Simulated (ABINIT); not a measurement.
**HfB2: geometry relaxation (part 1 of 2)**

System: HfB2 (P6/mmm, 3 atoms in the cell).
Method: Kohn-Sham DFT of a periodic cell, PBE, JTH PAW PBE v2.0, no spin polarisation (ABINIT 10.8.3).

The structure derives from an entry of the Crystallography Open Database.

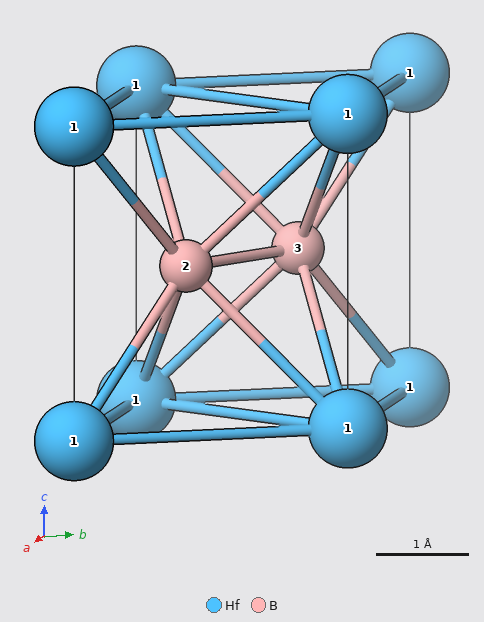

Figure 1. The input geometry (ball-and-stick view of the cell of the calculation, seen slightly off an axis; atoms are numbered from 1 in the order of the input). An atom can appear more than once, as a periodic image.

Summary:

| quantity | value |
| --- | --- |
| outcome | converged |
| space group (tolerance 0.01 Å) | P6/mmm (191) |
| electrons treated | 18 |
| free energy | −1520.3137 eV |
| Fermi energy | 3.097 eV |
| gap on the k-point mesh | none (metallic) |
| pressure | 5.00 GPa |
| final volume | 29.32 Å³ |
| largest force (length of the vector) at the end | under 0.001 eV/Å |
| final cell | a = 3.125 Å, b = 3.125 Å, c = 3.467 Å, α = 90.00°, β = 90.00°, γ = 120.00° |
| hardware | 1 thread of Arm Neoverse V2, 24 GiB of memory available, shared host |

Remarks:

Spin–orbit coupling is left out, which matters for Hf. The cell is under a pressure of 5.0 GPa at this level, so it is not at its volume of zero pressure.

Input file:
```
pp_dirpath "./"
pseudos "Hf.GGA_PBE-JTH.xml, B.GGA_PBE-JTH.xml"

acell 3*1.0
rprim
     5.9337400313     0.0000000000     0.0000000000
    -2.9668700157     5.1387696066     0.0000000000
     0.0000000000     0.0000000000     6.5762469137
ntypat 2
znucl 72 5
natom 3
typat 1 2 2
xred
     0.0000000000     0.0000000000     0.0000000000
     0.6666666667     0.3333333333     0.5000000000
     0.3333333333     0.6666666667     0.5000000000
chkprim 0
chksymtnons 0
tolsym 1.0e-6

ecut 517.016339 eV
pawecutdg 38.0
pawxcdev 0
pawovlp -1

kptopt 1
ngkpt 10 10 8
nshiftk 1
shiftk 0.0 0.0 0.0

ixc 11

nband 13
occopt 3
tsmear 0.05 eV

nstep 100
tolvrs 1.0e-9

iomode 3
prtwf 0
prtden 0
prteig 0
prtebands 0
enunit 2

ionmov 2
ntime 60
tolmxf 0.0001
optcell 2
dilatmx 1.08
ecutsm 0.5
strtarget 3*-1.699465e-04 3*0.0
```

Run as:
```bash
abinit run.abi > log 2>&1
```

What the program printed:
```
.Version 10.8.3 of ABINIT
 Symmetries : space group P6/m m m (#191); Bravais hP (primitive hexag.)
================================================================================
 Values of the parameters that define the memory need of the present run
     intxc =       0    ionmov =       2      iscf =      17    lmnmax =      18
     lnmax =       6     mgfft =      30  mpssoang =       3    mqgrid =    3001
     natom =       3  nloc_mem =       2    nspden =       1   nspinor =       1
    nsppol =       1      nsym =      24    n1xccc =       1    ntypat =       2
    occopt =       3   xclevel =       2
       mpw =        1016          nfft =       21870          nkpt =          70
 PAW method is used; the additional fine FFT grid is defined by:
   mgfftf=        40    nfftf =     51840
================================================================================
================================================================================

--------------------------------------------------------------------------------
------------- Echo of variables that govern the present computation ------------
--------------------------------------------------------------------------------
 -outvars: echo values of preprocessed input variables --------
            acell      1.0000000000E+00  1.0000000000E+00  1.0000000000E+00 Bohr
              amu      1.78490000E+02  1.08110000E+01
          chkprim           0
      chksymtnons           0
          dilatmx      1.08000000E+00
             ecut      1.90000000E+01 Hartree
           ecutsm      5.00000000E-01 Hartree
           enunit           2
           ionmov           2
                       outvar_i_n : Printing only first  50 k-points.
              ixc          11
                       outvar_i_n : Printing only first  50 k-points.
         kptrlatt       10    0    0      0   10    0      0    0    8
          kptrlen      5.26099753E+01
            natom           3
            nband          13
            ngfft          27      27      30
          ngfftdg          36      36      40
             nkpt          70
            nstep         100
             nsym          24
            ntime          60
           ntypat           2
                       prtocc : prtvol=0, do not print more k-points.
           occopt           3
          optcell           2
        pawecutdg      3.80000000E+01 Hartree
          pawovlp     -1.0000000000E+00
         pawxcdev           0
           prtden           0
        prtebands           0
           prteig           0
            prtwf           0
            rprim      5.9337400313E+00  0.0000000000E+00  0.0000000000E+00
                      -2.9668700157E+00  5.1387696066E+00  0.0000000000E+00
                       0.0000000000E+00  0.0000000000E+00  6.5762469137E+00
          spgroup         191
        strtarget     -1.69946500E-04 -1.69946500E-04 -1.69946500E-04
                       0.00000000E+00  0.00000000E+00  0.00000000E+00
           tolmxf      1.00000000E-04
           tolsym      1.00000000E-06
           tolvrs      1.00000000E-09
           tsmear      1.83746611E-03 Hartree
            typat      1  2  2
           useylm           1
                       outvars : Printing only first  50 k-points.
           xangst      0.0000000000E+00  0.0000000000E+00  0.0000000000E+00
                       1.5699999989E+00  9.0643992202E-01  1.7399999988E+00
                      -1.7639296020E-11  1.8128798440E+00  1.7399999988E+00
            xcart      0.0000000000E+00  0.0000000000E+00  0.0000000000E+00
                       2.9668700156E+00  1.7129232022E+00  3.2881234569E+00
                      -3.3333438531E-11  3.4258464044E+00  3.2881234569E+00
             xred      0.0000000000E+00  0.0000000000E+00  0.0000000000E+00
                       6.6666666667E-01  3.3333333333E-01  5.0000000000E-01
                       3.3333333333E-01  6.6666666667E-01  5.0000000000E-01
            znucl       72.00000    5.00000

================================================================================

 chkinp: Checking input parameters for consistency.

================================================================================
== DATASET  1 ==================================================================

--- !DatasetInfo
iteration_state: {dtset: 1, }
dimensions: {natom: 3, nkpt: 70, mband: 13, nsppol: 1, nspinor: 1, nspden: 1, mpw: 1016, }
cutoff_energies: {ecut:  19.0, pawecutdg:  38.0, }
electrons: {nelect:   1.80000000E+01, charge:   0.00000000E+00, occopt:   3.00000000E+00, tsmear:   1.83746611E-03, }
meta: {optdriver: 0, ionmov: 2, optcell: 2, iscf: 17, paral_kgb: 0, }
...

 Exchange-correlation functional for the present dataset will be:
  GGA: Perdew-Burke-Ernzerhof functional - ixc=11
  J.P.Perdew, K.Burke, M.Ernzerhof, PRL 77, 3865 (1996)

 Real(R)+Recip(G) space primitive vectors, cartesian coordinates (Bohr,Bohr^-1):
 R(1)=  5.9337400  0.0000000  0.0000000  G(1)=  0.1685278  0.0972996  0.0000000
 R(2)= -2.9668700  5.1387696  0.0000000  G(2)=  0.0000000  0.1945991  0.0000000
 R(3)=  0.0000000  0.0000000  6.5762469  G(3)=  0.0000000  0.0000000  0.1520624
 Unit cell volume ucvol=  2.0052373E+02 bohr^3
 Angles (23,13,12)=  9.00000000E+01  9.00000000E+01  1.20000000E+02 degrees

 Coarse grid specifications (used for wave-functions):

 getcut: wavevector=  0.0000  0.0000  0.0000  ngfft=  27  27  30
         ecut(hartree)=     22.162   => boxcut(ratio)=   2.06970

 Fine grid specifications (used for densities):

 getcut: wavevector=  0.0000  0.0000  0.0000  ngfft=  36  36  40
         ecut(hartree)=     44.323   => boxcut(ratio)=   2.02439

--- Pseudopotential description ------------------------------------------------
- pspini: atom type   1  psp file is ./Hf.GGA_PBE-JTH.xml
 Pseudopotential format is: paw10
 basis_size (lnmax)=  6 (lmn_size= 18), orbitals=   0   0   1   1   2   2
 Spheres core radius: rc_sph= 2.41119446
 Shapefunction is SIN type: shapef(r)=[sin(pi*r/rshp)/(pi*r/rshp)]**2
 Radius for shape functions =  2.41119446
 Compensation charge density is not taken into account in XC energy/potential

- pspini: atom type   2  psp file is ./B.GGA_PBE-JTH.xml
 Pseudopotential format is: paw10
 basis_size (lnmax)=  4 (lmn_size=  8), orbitals=   0   0   1   1
 Spheres core radius: rc_sph= 1.70616958
 Shapefunction is SIN type: shapef(r)=[sin(pi*r/rshp)/(pi*r/rshp)]**2
 Radius for shape functions =  1.40269776
 Compensation charge density is not taken into account in XC energy/potential

   1.82194203E+03                                ecore*ucvol(ha*bohr**3)
--------------------------------------------------------------------------------

================================================================================

=== [ionmov= 2] Broyden-Fletcher-Goldfarb-Shanno method (forces)
================================================================================

--- Iteration: ( 1/60) Internal Cycle: (1/1)
--------------------------------------------------------------------------------

---SELF-CONSISTENT-FIELD CONVERGENCE--------------------------------------------

--- !BeginCycle
iteration_state: {dtset: 1, itime: 1, icycle: 1, }
solver: {iscf: 17, nstep: 100, nline: 4, wfoptalg: 10, }
tolerances: {tolvrs: 1.00E-09, }
...

     iter   Etot(hartree)      deltaE(h)  residm     nres2
 ETOT  1  -55.319335106219    -5.532E+01 2.590E+00 5.457E+00
 ETOT  2  -55.872325627937    -5.530E-01 1.320E-01 4.040E-01
 ETOT  3  -55.870569211588     1.756E-03 3.929E-02 2.645E-02
 ETOT  4  -55.870778703282    -2.095E-04 1.052E-02 4.817E-03
 ETOT  5  -55.870781301752    -2.598E-06 7.059E-03 1.366E-04
 ETOT  6  -55.870781492612    -1.909E-07 3.997E-03 6.120E-06
 ETOT  7  -55.870781498040    -5.428E-09 1.808E-03 2.525E-07
 ETOT  8  -55.870781498950    -9.102E-10 1.600E-03 2.917E-08
 ETOT  9  -55.870781498936     1.392E-11 1.721E-03 8.964E-10

 At SCF step    9       nres2   =  8.96E-10 < tolvrs=  1.00E-09 =>converged.

 Cartesian components of stress tensor (hartree/bohr^3)
  sigma(1 1)= -3.96186261E-05  sigma(3 2)=  0.00000000E+00
  sigma(2 2)= -3.96186268E-05  sigma(3 1)=  0.00000000E+00
  sigma(3 3)= -6.89914190E-05  sigma(2 1)=  4.40493866E-13

--- !ResultsGS
iteration_state: {dtset: 1, itime: 1, icycle: 1, }
comment   : Summary of ground state results
lattice_vectors:
- [  5.9337400,   0.0000000,   0.0000000, ]
- [ -2.9668700,   5.1387696,   0.0000000, ]
- [  0.0000000,   0.0000000,   6.5762469, ]
lattice_lengths: [   5.93374,    5.93374,    6.57625, ]
lattice_angles: [ 90.000,  90.000, 120.000, ] # degrees, (23, 13, 12)
lattice_volume:   2.0052373E+02
convergence: {deltae:  1.392E-11, res2:  8.964E-10, residm:  1.721E-03, diffor: null, }
etotal    :  -5.58707815E+01
entropy   :   0.00000000E+00
fermie    :   1.12338574E-01
cartesian_stress_tensor: # hartree/bohr^3
- [ -3.96186261E-05,   4.40493866E-13,   0.00000000E+00, ]
- [  4.40493866E-13,  -3.96186268E-05,   0.00000000E+00, ]
- [  0.00000000E+00,   0.00000000E+00,  -6.89914190E-05, ]
pressure_GPa:   1.4537E+00
xred      :
- [  0.0000E+00,   0.0000E+00,   0.0000E+00, Hf]
- [  6.6667E-01,   3.3333E-01,   5.0000E-01,  B]
- [  3.3333E-01,   6.6667E-01,   5.0000E-01,  B]
cartesian_forces: # hartree/bohr
- [ -1.89077294E-30,  -3.60240628E-29,  -0.00000000E+00, ]
- [ -1.89077294E-30,   4.91237220E-29,  -0.00000000E+00, ]
- [  3.78154588E-30,  -1.30996592E-29,  -0.00000000E+00, ]
force_length_stats: {min:   1.36345576E-29, max:   4.91600965E-29, mean:   3.29561009E-29, }
...

 Integrated electronic density in atomic spheres:
 ------------------------------------------------
 Atom  Sphere_radius  Integrated_density
    1        2.41119          9.69659211
    2        1.70617          1.85725834
    3        1.70617          1.85725834

---OUTPUT-----------------------------------------------------------------------

 Cartesian coordinates (xcart) [bohr]
  0.00000000000000E+00  0.00000000000000E+00  0.00000000000000E+00
  2.96687001563333E+00  1.71292320220000E+00  3.28812345685000E+00
 -3.33334385312582E-11  3.42584640440000E+00  3.28812345685000E+00
 Reduced coordinates (xred)
  0.00000000000000E+00  0.00000000000000E+00  0.00000000000000E+00
  6.66666666666666E-01  3.33333333333333E-01  5.00000000000000E-01
  3.33333333333333E-01  6.66666666666666E-01  5.00000000000000E-01
 Cartesian forces (fcart) [Ha/bohr]; max,rms= 4.91237E-29 2.08271E-29 (free atoms)
 -1.89077294207286E-30 -3.60240628134407E-29 -0.00000000000000E+00
 -1.89077294207286E-30  4.91237220182848E-29 -0.00000000000000E+00
  3.78154588414572E-30 -1.30996592048441E-29 -0.00000000000000E+00
 Gradient of E wrt nuclear positions in reduced coordinates (gred)
  1.12193550964766E-29  1.79509681543626E-28  0.00000000000000E+00
  1.12193550964766E-29 -2.58045167218962E-28 -0.00000000000000E+00
 -2.24387101929532E-29  7.85354856753363E-29 -0.00000000000000E+00
 Scale of Primitive Cell (acell) [bohr]
  1.00000000000000E+00  1.00000000000000E+00  1.00000000000000E+00
 Real space primitive translations (rprimd) [bohr]
  5.93374003130000E+00  0.00000000000000E+00  0.00000000000000E+00
 -2.96687001570000E+00  5.13876960660000E+00  0.00000000000000E+00
  0.00000000000000E+00  0.00000000000000E+00  6.57624691370000E+00
 Unitary Cell Volume (ucvol) [Bohr^3]=  2.00523729286308E+02
 Angles (23,13,12)= [degrees]
  9.00000000000000E+01  9.00000000000000E+01  1.20000000000218E+02
 Lengths [Bohr]
  5.93374003130000E+00  5.93374003136097E+00  6.57624691370000E+00
 Stress tensor in cartesian coordinates (strten) [Ha/bohr^3]
 -3.96186260614856E-05  4.40493866344829E-13  0.00000000000000E+00
  4.40493866344829E-13 -3.96186267932266E-05  0.00000000000000E+00
  0.00000000000000E+00  0.00000000000000E+00 -6.89914190407717E-05
 Total energy (etotal) [Ha]= -5.58707814989361E+01

--- Iteration: ( 2/60) Internal Cycle: (1/1)
--------------------------------------------------------------------------------

---SELF-CONSISTENT-FIELD CONVERGENCE--------------------------------------------

--- !BeginCycle
iteration_state: {dtset: 1, itime: 2, icycle: 1, }
solver: {iscf: 17, nstep: 100, nline: 4, wfoptalg: 10, }
tolerances: {tolvrs: 1.00E-09, }
...

     iter   Etot(hartree)      deltaE(h)  residm     nres2
 ETOT  1  -55.870610094619    -5.587E+01 1.123E+05 9.609E-02
 ETOT  2  -55.870572911554     3.718E-05 6.367E+00 2.337E-03
 ETOT  3  -55.870572241098     6.705E-07 9.700E-02 3.319E-04
 ETOT  4  -55.870572266337    -2.524E-08 5.536E-01 7.019E-06
 ETOT  5  -55.870572277386    -1.105E-08 5.666E-02 3.358E-07
 ETOT  6  -55.870572276388     9.982E-10 4.940E-03 3.119E-08
 ETOT  7  -55.870572276294     9.359E-11 2.838E-04 4.316E-09
 ETOT  8  -55.870572276276     1.847E-11 1.555E-04 4.902E-10

 At SCF step    8       nres2   =  4.90E-10 < tolvrs=  1.00E-09 =>converged.

 Cartesian components of stress tensor (hartree/bohr^3)
  sigma(1 1)= -1.44818209E-04  sigma(3 2)=  0.00000000E+00
  sigma(2 2)= -1.44818210E-04  sigma(3 1)=  0.00000000E+00
  sigma(3 3)= -1.52986665E-04  sigma(2 1)=  4.49140669E-13

--- !ResultsGS
iteration_state: {dtset: 1, itime: 2, icycle: 1, }
comment   : Summary of ground state results
lattice_vectors:
- [  5.9105401,   0.0000000,   0.0000000, ]
- [ -2.9552700,   5.1186779,   0.0000000, ]
- [  0.0000000,   0.0000000,   6.5563297, ]
lattice_lengths: [   5.91054,    5.91054,    6.55633, ]
lattice_angles: [ 90.000,  90.000, 120.000, ] # degrees, (23, 13, 12)
lattice_volume:   1.9835619E+02
convergence: {deltae:  1.847E-11, res2:  4.902E-10, residm:  1.555E-04, diffor: null, }
etotal    :  -5.58705723E+01
entropy   :   0.00000000E+00
fermie    :   1.13553297E-01
cartesian_stress_tensor: # hartree/bohr^3
- [ -1.44818209E-04,   4.49140669E-13,   0.00000000E+00, ]
- [  4.49140669E-13,  -1.44818210E-04,   0.00000000E+00, ]
- [  0.00000000E+00,   0.00000000E+00,  -1.52986665E-04, ]
pressure_GPa:   4.3408E+00
xred      :
- [ -3.8238E-30,  -7.0103E-30,   0.0000E+00, Hf]
- [  6.6667E-01,   3.3333E-01,   5.0000E-01,  B]
- [  3.3333E-01,   6.6667E-01,   5.0000E-01,  B]
cartesian_forces: # hartree/bohr
- [  9.49097286E-31,   9.31534675E-30,  -0.00000000E+00, ]
- [ -2.18292376E-29,  -3.34256560E-29,  -0.00000000E+00, ]
- [  2.08801403E-29,   2.41103092E-29,  -0.00000000E+00, ]
force_length_stats: {min:   9.36357147E-30, max:   3.99223007E-29, mean:   2.70602711E-29, }
...

 Integrated electronic density in atomic spheres:
 ------------------------------------------------
 Atom  Sphere_radius  Integrated_density
    1        2.41119          9.70363458
    2        1.70617          1.85718536
    3        1.70617          1.85718536

---OUTPUT-----------------------------------------------------------------------
```
